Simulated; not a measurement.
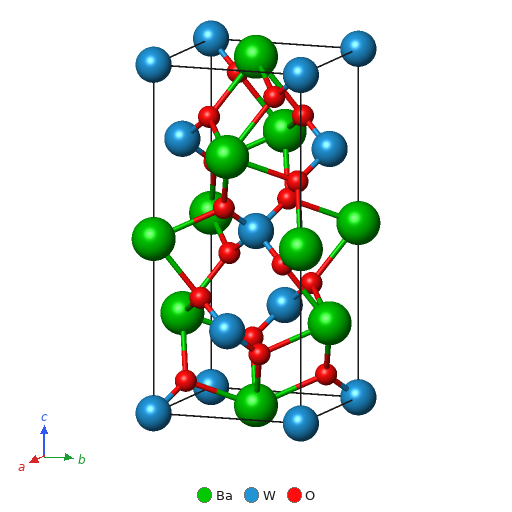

System: BaWO₄, space group I4_1/a (No. 88). The picture shows the conventional cell.

The given structure:
```
CELL_PARAMETERS angstrom
-2.80260 2.80260 6.27843
2.80260 -2.80260 6.27843
2.80260 2.80260 -6.27843
ATOMIC_POSITIONS crystal
Ba 0.25000 0.75000 0.50000
Ba 0.50000 0.50000 0.00000
W 0.75000 0.25000 0.50000
W 0.00000 0.00000 0.00000
O 0.15175 0.04898 0.35967
O 0.68931 0.79208 0.64033
O 0.06069 0.45792 0.85967
O 0.54208 0.40175 0.60277
O 0.20792 0.84825 0.89723
O 0.95102 0.31069 0.10277
O 0.79898 0.93931 0.39723
O 0.59825 0.20102 0.14033
```

Calculation: perturbation theory at the zone centre of a relaxed insulator, optical modes (intensities summed over a level), dielectric tensors and Born charges, a negative frequency is imaginary, spin-unpolarised plane waves. Level: PBEsol.

periodic directions 3; potentials PAW; wave cutoff 420 eV; k mesh 6×6×6.

Describe the result: the infrared spectrum of the zone-centre phonons.

The strongest infrared line is at 799.8 cm⁻¹, followed by 794.9 (48 % of it), 291.9 (10 % of it) and 102.6 (9 % of it).

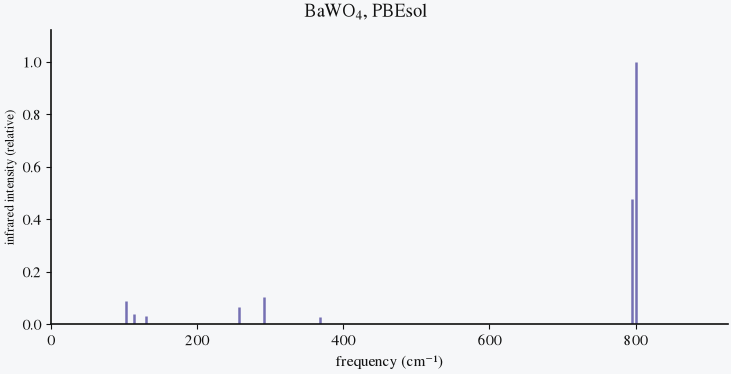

The spectrum is scaled to its strongest line. These are zero-field (TO) frequencies; inactive modes don't show.

Time and hardware: the PBEsol phonon run behind this took 7.3 min (wall time) on 4 threads of AMD EPYC 9R45 (Zen 5), with a peak memory of 4.9 GiB. The command was `dft run input.yaml --threads 4 --pin off --max-ram 7372MiB --backend cpu --events-out ev --progress --plain --runs-dir out`. The host was shared with other jobs. The program was a development build.
